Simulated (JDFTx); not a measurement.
# YS (Fm-3m) in JDFTx: reference runs

Aim: a first look at YS with PBEsol, on the cell as given and on a disturbed one.

Everything below comes from runs of JDFTx 1.7.0 (patched build). Logs are shortened: lines on timing, memory, paths and dates and some standing lists are left out, and cuts for length are marked. The log counts tension as positive stress, the text compression.

## (1) Starting point

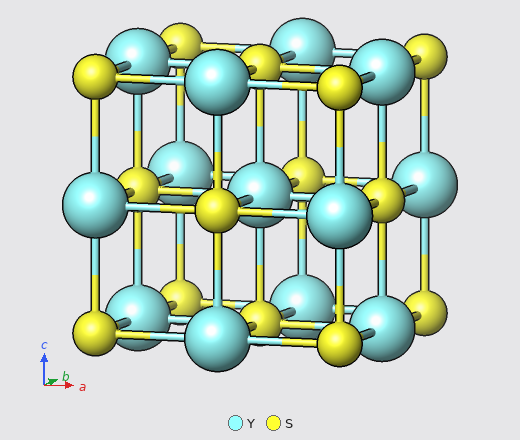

The structure, seen slightly off an axis (yttrium teal, sulfur yellow).

## (2) Single point, PBEsol

Input file YS.in:

```
lattice \
    0.0000000000     5.1847470818     5.1847470818 \
    5.1847470818     0.0000000000     5.1847470818 \
    5.1847470818     5.1847470818     0.0000000000
coords-type Lattice
ion Y      0.5000000000     0.5000000000     0.5000000000 1
ion S      0.0000000000     0.0000000000     0.0000000000 1

ion-species pseudo/Y.upf
ion-species pseudo/S.upf
elec-cutoff 36 288
elec-ex-corr gga-PBEsol
kpoint-folding 8 8 8
elec-smearing Fermi 0.0018374661
elec-n-bands 14
electronic-SCF nIterations 100 energyDiffThreshold 1e-09
electronic-minimize nIterations 30 energyDiffThreshold 1e-7
converge-empty-states yes
forces-output-coords Cartesian

dump-name run.$VAR
dump End Ecomponents EigStats BandEigs Kpoints Forces Stress
```

Potentials or basis: PseudoDojo-SR-PBEsol-0.4.1-standard with smoothed tails.

On the command line:

```bash
> jdftx -c 1 -i YS.in -o YS.out
```

Log:

```text
*************** JDFTx 1.7.0 (patched build) ***************

Input parsed successfully to the following command list (including defaults):
[... the input with its defaults ...]

---------- Setting up symmetries ----------

Found 48 point-group symmetries of the bravais lattice
Found 48 space-group symmetries with basis
Applied RMS atom displacement 0 bohrs to make symmetries exact.

---------- Initializing the Grid ----------
R =
[            0      5.18475      5.18475  ]
[      5.18475            0      5.18475  ]
[      5.18475      5.18475            0  ]
unit cell volume = 278.749
G =
[   -0.60593    0.60593    0.60593  ]
[    0.60593   -0.60593    0.60593  ]
[    0.60593    0.60593   -0.60593  ]
Minimum fftbox size, Smin = [  60  60  60  ]
Chosen fftbox size, S = [  60  60  60  ]

---------- Initializing tighter grid for wavefunction operations ----------
R =
[            0      5.18475      5.18475  ]
[      5.18475            0      5.18475  ]
[      5.18475      5.18475            0  ]
unit cell volume = 278.749
G =
[   -0.60593    0.60593    0.60593  ]
[    0.60593   -0.60593    0.60593  ]
[    0.60593    0.60593   -0.60593  ]
Minimum fftbox size, Smin = [  40  40  40  ]
Chosen fftbox size, S = [  40  40  40  ]

---------- Exchange Correlation functional ----------
Initalized PBEsol GGA exchange.
Initalized PBEsol GGA correlation.

---------- Setting up pseudopotentials ----------
Width of ionic core gaussian charges (only for fluid interactions / plotting) set to 0

Reading pseudopotential file 'pseudo/Y.upf':
  'Y' pseudopotential, 'PBESOL' functional
  Generated using ONCVPSP code by D. R. Hamann
  11 valence electrons, 4 orbitals, 6 projectors, 1001 radial grid points, with lMax = 2
    4S    l: 0   occupation:  2.0   eigenvalue: -1.762145
    4P    l: 1   occupation:  6.0   eigenvalue: -1.024844
    4D    l: 2   occupation:  1.0   eigenvalue: -0.092844
    5S    l: 0   occupation:  2.0   eigenvalue: -0.151414
  Core radius for overlap checks: 1.53 bohrs.

Reading pseudopotential file 'pseudo/S.upf':
  'S' pseudopotential, 'PBESOL' functional
  Generated using ONCVPSP code by D. R. Hamann
  6 valence electrons, 2 orbitals, 6 projectors, 1001 radial grid points, with lMax = 2
    3S    l: 0   occupation:  2.0   eigenvalue: -0.631879
    3P    l: 1   occupation:  4.0   eigenvalue: -0.256451
  Core radius for overlap checks: 1.58 bohrs.

Initialized 2 species with 2 total atoms.

Folded 1 k-points by 8x8x8 to 512 k-points.

---------- Setting up k-points, bands, fillings ----------
Reduced to 29 k-points under symmetry.
Computing the number of bands and number of electrons
Calculating initial fillings.
nElectrons:  17.000000   nBands: 14   nStates: 29

----- Setting up reduced wavefunction bases (one per k-point) -----
average nbasis = 2875.775 , ideal nbasis = 2875.812

---------- Setting up ewald sum ----------
Optimum gaussian width for ewald sums = 2.354822 bohr.
Real space sum over 1331 unit cells with max indices [  5  5  5  ]
Reciprocal space sum over 2197 terms with max indices [  6  6  6  ]

---------- Allocating electronic variables ----------
Initializing wave functions:  linear combination of atomic orbitals
Y pseudo-atom occupations:   s ( 2 2 )  p ( 6 )  d ( 1 )
S pseudo-atom occupations:   s ( 2 )  p ( 4 )
	FillingsUpdate:  mu: +0.483519369  nElectrons: 17.000000
LCAOMinimize: Iter:   0  F: -48.9245172407051143  |grad|_K:  2.258e-03  alpha:  1.000e+00
	FillingsUpdate:  mu: +0.489239972  nElectrons: 17.000000
LCAOMinimize: Iter:   1  F: -48.9327867248470980  |grad|_K:  2.372e-04  alpha:  4.346e-01  linmin: -4.106e-01  cgtest:  8.485e-01
LCAOMinimize: Encountered beta<0, resetting CG.
[... 6 lines of inner loops ...]
LCAOMinimize: Iter:   4  F: -48.9329010351102340  |grad|_K:  3.536e-07  alpha:  7.373e-01  linmin: -2.739e-04  cgtest:  6.203e-04
	FillingsUpdate:  mu: +0.489415268  nElectrons: 17.000000
LCAOMinimize: Iter:   5  F: -48.9329010353605582  |grad|_K:  2.917e-09  alpha:  6.144e-01  linmin:  2.744e-02  cgtest: -1.300e-01
LCAOMinimize: Converged (|Delta F|<1.000000e-06 for 2 iters).

-------- Electronic minimization -----------
Will mix electronic density at each iteration.
	FillingsUpdate:  mu: +0.489415268  nElectrons: 17.000000
	FillingsUpdate:  mu: +0.464894882  nElectrons: 17.000000
SCF: Cycle:  0   F: -48.981101647493588   dF: -4.820e-02   |Residual|: 5.456e-02   |deigs|: 2.657e-02
	FillingsUpdate:  mu: +0.461341504  nElectrons: 17.000000
SCF: Cycle:  1   F: -48.983907020568388   dF: -2.805e-03   |Residual|: 2.530e-02   |deigs|: 8.674e-03
	FillingsUpdate:  mu: +0.458747378  nElectrons: 17.000000
SCF: Cycle:  2   F: -48.984439818733243   dF: -5.328e-04   |Residual|: 5.571e-03   |deigs|: 6.876e-03
	FillingsUpdate:  mu: +0.458437934  nElectrons: 17.000000
SCF: Cycle:  3   F: -48.984469104492796   dF: -2.929e-05   |Residual|: 2.078e-03   |deigs|: 8.875e-04
	FillingsUpdate:  mu: +0.458328637  nElectrons: 17.000000
SCF: Cycle:  4   F: -48.984471731256399   dF: -2.627e-06   |Residual|: 3.646e-04   |deigs|: 2.996e-04
	FillingsUpdate:  mu: +0.458373605  nElectrons: 17.000000
SCF: Cycle:  5   F: -48.984472282673359   dF: -5.514e-07   |Residual|: 8.339e-05   |deigs|: 1.292e-04
	FillingsUpdate:  mu: +0.458370399  nElectrons: 17.000000
SCF: Cycle:  6   F: -48.984472441426220   dF: -1.588e-07   |Residual|: 4.169e-05   |deigs|: 6.788e-05
	FillingsUpdate:  mu: +0.458366646  nElectrons: 17.000000
SCF: Cycle:  7   F: -48.984472492495023   dF: -5.107e-08   |Residual|: 1.130e-05   |deigs|: 4.217e-05
	FillingsUpdate:  mu: +0.458364678  nElectrons: 17.000000
SCF: Cycle:  8   F: -48.984472507122582   dF: -1.463e-08   |Residual|: 6.311e-06   |deigs|: 2.655e-05
	FillingsUpdate:  mu: +0.458365091  nElectrons: 17.000000
SCF: Cycle:  9   F: -48.984472513871097   dF: -6.749e-09   |Residual|: 1.739e-06   |deigs|: 2.682e-05
	FillingsUpdate:  mu: +0.458364992  nElectrons: 17.000000
SCF: Cycle: 10   F: -48.984472515391033   dF: -1.520e-09   |Residual|: 1.609e-06   |deigs|: 1.995e-05
	FillingsUpdate:  mu: +0.458364743  nElectrons: 17.000000
SCF: Cycle: 11   F: -48.984472516235648   dF: -8.446e-10   |Residual|: 7.277e-07   |deigs|: 2.784e-05
	FillingsUpdate:  mu: +0.458364665  nElectrons: 17.000000
SCF: Cycle: 12   F: -48.984472516407180   dF: -1.715e-10   |Residual|: 4.419e-07   |deigs|: 9.496e-06
SCF: Converged (|Delta E|<1.000000e-09 for 2 iters).

Setting wave functions to eigenvectors of Hamiltonian
Converging empty states (this may take a while): |deigs|: 1.559e-04

# Stress tensor in Cartesian coordinates [Eh/a0^3]:
[  4.82655e-05            0            0  ]
[            0  4.82655e-05            0  ]
[            0            0  4.82655e-05  ]

# Ionic positions in lattice coordinates:
ion Y   0.500000000000000   0.500000000000000   0.500000000000000 1
ion S   0.000000000000000   0.000000000000000   0.000000000000000 1

# Forces in Cartesian coordinates:
force Y   0.000000000000000  -0.000000000000000  -0.000000000000000 1
force S   0.000000000000000   0.000000000000000   0.000000000000000 1

# Energy components:
   Eewald =      -41.6446584958532569
       EH =        6.5826496094272002
     Eloc =      -27.0104590189663867
      Enl =        5.7345506253068388
      Exc =      -11.1632522871890636
 Exc_core =        2.9713174124362967
       KE =       15.5457272613917965
-------------------------------------
     Etot =      -48.9841248934465838
       TS =        0.0003476229605981
-------------------------------------
        F =      -48.9844725164071804

IonicMinimize: Iter:   0  F: -48.984472516407180  |grad|_K:        nan
IonicMinimize: None of the convergence criteria satisfied after 0 iterations.

#--- Lowdin population analysis ---
# oxidation-state Y +0.284
# oxidation-state S -0.202

Dumping 'run.eigStats' ...
	eMin: -1.131146 at state 0 ( [ +0.000000 +0.000000 +0.000000 ] spin 0 )
	HOMO: +0.457310 at state 1 ( [ +0.000000 +0.000000 +0.125000 ] spin 0 )
	mu  : +0.458365
	LUMO: +0.458385 at state 7 ( [ +0.000000 +0.125000 +0.375000 ] spin 0 )
	eMax: +0.740826 at state 28 ( [ +0.250000 +0.500000 -0.250000 ] spin 0 )
	HOMO-LUMO gap: +0.001075
	Optical gap  : +0.005450 at state 1 ( [ +0.000000 +0.000000 +0.125000 ] spin 0 )
Done!
```

Wall time 56 s (1 thread of Arm Neoverse V2, shared host); peak memory 0.12 GiB.

Results:

* Free energy: -1332.9354 eV
* Pressure: -1.4 GPa
* Band gap on the k mesh: none (metal or under the smearing width)
* Loewdin charges: Y +0.28; S -0.20 e

Levels at points of the mesh, in eV from the Fermi level:
```tsv
k point	band 7	band 8	band 9	band 10	band 11	band 12
(0.00, 0.00, 0.00)	-3.38	-3.38	-0.19	-0.19	-0.19	0.65
(0.00, 0.00, 0.50)	-5.24	-5.24	2.00	2.72	2.81	2.81
(0.00, 0.50, 0.50)	-4.09	-4.09	-2.36	1.91	3.19	3.85
```

## (3) Single point, PBEsol (atoms moved at random, drawn with an rms of 0.05 Å)

YS.in: that of step 2 with these lines changed.

```diff
@@ -5,4 +5,4 @@
 coords-type Lattice
-ion Y      0.5000000000     0.5000000000     0.5000000000 1
-ion S      0.0000000000     0.0000000000     0.0000000000 1
+ion Y      0.4979450000     0.5009030000     0.4903170000 1
+ion S     -0.0098570000     0.0101250000     0.0042890000 1
```

Potentials or basis: PseudoDojo-SR-PBEsol-0.4.1-standard with smoothed tails.

On the command line:

```bash
> jdftx -c 1 -i YS.in -o YS.out
```

Log:

```text
*************** JDFTx 1.7.0 (patched build) ***************

Input parsed successfully to the following command list (including defaults):
[... the input with its defaults ...]

---------- Setting up symmetries ----------

Found 48 point-group symmetries of the bravais lattice
Found 1 space-group symmetries with basis
Applied RMS atom displacement 0 bohrs to make symmetries exact.

---------- Initializing the Grid ----------
R =
[            0      5.18475      5.18475  ]
[      5.18475            0      5.18475  ]
[      5.18475      5.18475            0  ]
unit cell volume = 278.749
G =
[   -0.60593    0.60593    0.60593  ]
[    0.60593   -0.60593    0.60593  ]
[    0.60593    0.60593   -0.60593  ]
Minimum fftbox size, Smin = [  60  60  60  ]
Chosen fftbox size, S = [  60  60  60  ]

---------- Initializing tighter grid for wavefunction operations ----------
R =
[            0      5.18475      5.18475  ]
[      5.18475            0      5.18475  ]
[      5.18475      5.18475            0  ]
[... 99 lines left out ...]

Setting wave functions to eigenvectors of Hamiltonian
Converging empty states (this may take a while): |deigs|: 2.465e-04

# Stress tensor in Cartesian coordinates [Eh/a0^3]:
[  2.87119e-05  1.07604e-06  2.47661e-07  ]
[  1.07604e-06   4.7381e-05  6.85384e-08  ]
[  2.47661e-07  6.85384e-08  4.87442e-05  ]

# Ionic positions in lattice coordinates:
ion Y   0.497945000000000   0.500903000000000   0.490317000000000 1
ion S  -0.009857000000000   0.010125000000000   0.004289000000000 1

# Forces in Cartesian coordinates:
force Y   0.009150859416487   0.002389030966659   0.000548394220258 1
force S  -0.009151204695072  -0.002387945572632  -0.000548473076774 1

# Energy components:
   Eewald =      -41.6369432506663273
       EH =        6.5906099405553116
     Eloc =      -27.0282038512084739
      Enl =        5.7348700458258666
      Exc =      -11.1640599855589517
 Exc_core =        2.9713173734643745
       KE =       15.5488842322950482
-------------------------------------
     Etot =      -48.9835254952931507
       TS =        0.0003581411569886
-------------------------------------
        F =      -48.9838836364501375

IonicMinimize: Iter:   0  F: -48.983883636450138  |grad|_K:  5.470e-03
IonicMinimize: None of the convergence criteria satisfied after 0 iterations.

#--- Lowdin population analysis ---
# oxidation-state Y +0.282
# oxidation-state S -0.200

Dumping 'run.eigStats' ...
	eMin: -1.131004 at state 0 ( [ +0.000000 +0.000000 +0.000000 ] spin 0 )
	HOMO: +0.458020 at state 37 ( [ +0.125000 +0.000000 +0.375000 ] spin 0 )
	mu  : +0.458155
	LUMO: +0.458164 at state 83 ( [ +0.125000 -0.250000 +0.125000 ] spin 0 )
	eMax: +0.740150 at state 150 ( [ +0.250000 -0.250000 +0.500000 ] spin 0 )
	HOMO-LUMO gap: +0.000144
	Optical gap  : +0.005505 at state 43 ( [ +0.125000 +0.125000 +0.125000 ] spin 0 )
Done!
```

Run time: 8.2 min. Hardware: 1 thread of Arm Neoverse V2, shared host; peak memory 0.63 GiB.

What came out:

| Item | Value |
| --- | --- |
| Free energy | -1332.9194 eV |
| Pressure | -1.2 GPa |
| Largest force | 0.487 eV/Å |
| Band gap on the k mesh | none (metal or under the smearing width) |
| Loewdin charges | Y +0.28; S -0.20 e |

Forces in eV/Å, atoms in the order of the input:
```
Y    0.471  0.123  0.028
S   -0.471 -0.123 -0.028
```
